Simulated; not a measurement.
**Al4CrGa3N8 (cell with a defect): density, localisation and related maps**

```
CELL_PARAMETERS angstrom
3.16827 3.16827 -4.46314
-3.16827 3.16827 4.46314
3.16827 -3.16827 4.46314
ATOMIC_POSITIONS crystal
Al 0.50345 0.50172 0.50172
Al 0.49655 0.99828 0.99828
Al 0.00000 0.99828 0.50172
Al 0.00000 0.50172 0.99828
Cr 0.50000 0.50000 0.00000
Ga 0.50000 0.00000 0.50000
Ga 0.00000 0.00174 0.00174
Ga 0.00000 0.49826 0.49826
N 0.25295 0.36750 0.62046
N 0.24897 0.87045 0.11942
N 0.75103 0.87045 0.62149
N 0.74705 0.36750 0.11455
N 0.75103 0.38058 0.62955
N 0.74705 0.87954 0.13250
N 0.24897 0.87851 0.62955
N 0.25295 0.38545 0.13250
```

Spin-polarised.

All numbers below come from DFT PBE, scalar-relativistic, plane waves, PAW.

Core electrons are frozen (PAW), and the valence fields are smoothed inside the atomic spheres.

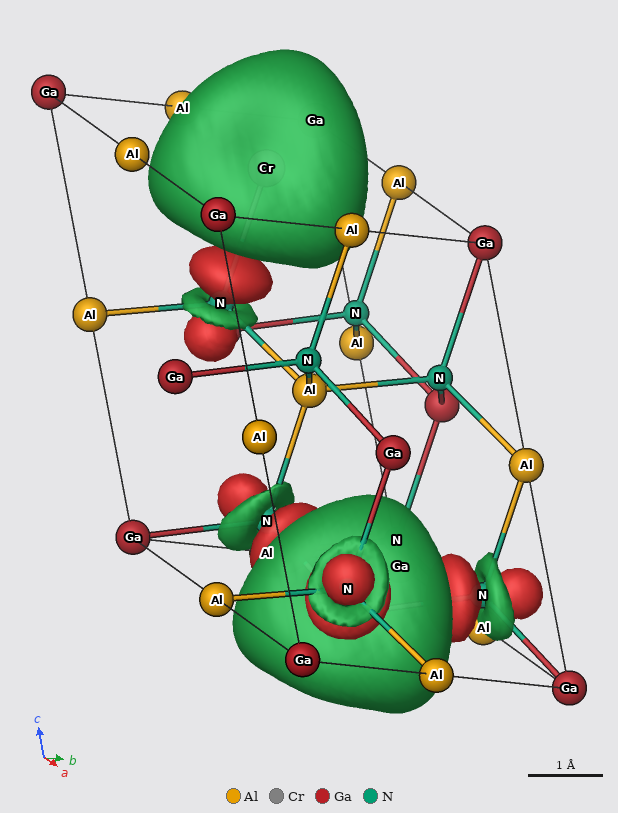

Figure 1. Isosurfaces of the spin density at +0.015 (green) and −0.015 e/Å³ (red), seen slightly off an axis. Sticks mark near contacts.

Describe the spin distribution.

The largest spin moments sit on Cr: +2.2 μB in one cell of 16 atoms: a single local moment. The cell of the calculation (16 atoms) carries 3.0 μB of net spin moment.

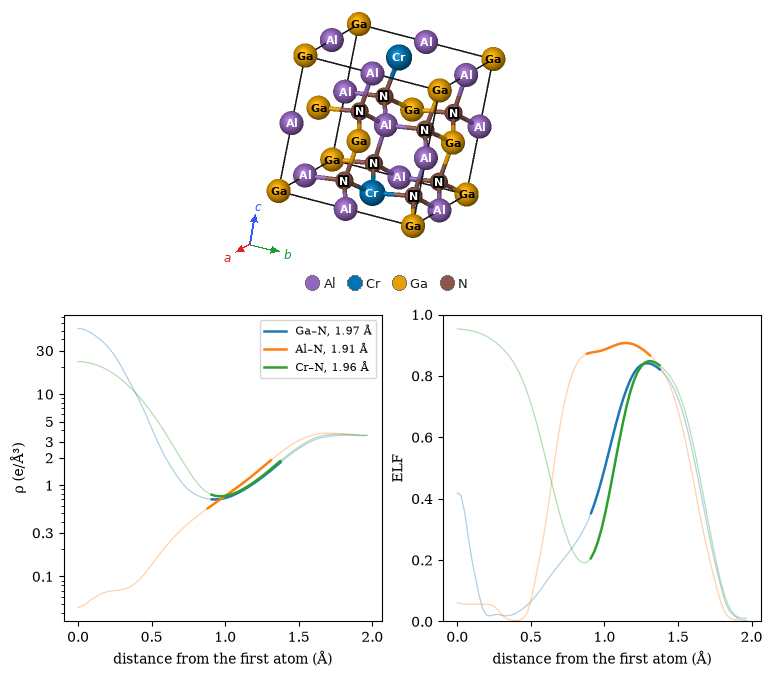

Figure 2. Valence electron density and ELF along straight lines between neighbouring atoms. Thin, pale parts lie inside the atomic spheres. The structure is drawn too.

Compare the contacts.

Ga–N (1.97 Å): ρ at the midpoint is about 0.71 e/Å³; the ELF peaks at about 0.85 in the valence shell of N, 0.7 Å from its nucleus, and is about 0.45 at the midpoint.
Al–N (1.91 Å): the density is about 0.68 e/Å³ at the midpoint; the ELF peaks at about 0.90 between the atoms; a polar covalent bond.
Cr–N (1.96 Å): the density is about 0.76 e/Å³ at the midpoint; the ELF peaks at about 0.85 in the valence shell of N, 0.7 Å from its nucleus, and is about 0.30 at the midpoint.

Run time: the PBE relaxation behind this (16 atoms in its input) took 25 s (wall time) on 4 threads of Arm Neoverse V1, with a peak memory of 0.68 GiB. Launch command: `dft run input.yaml --threads 4 --pin off --max-ram 10240MiB --backend cpu --events-out ev --progress --plain --runs-dir out`. The host was shared with other jobs. The program was a development build.
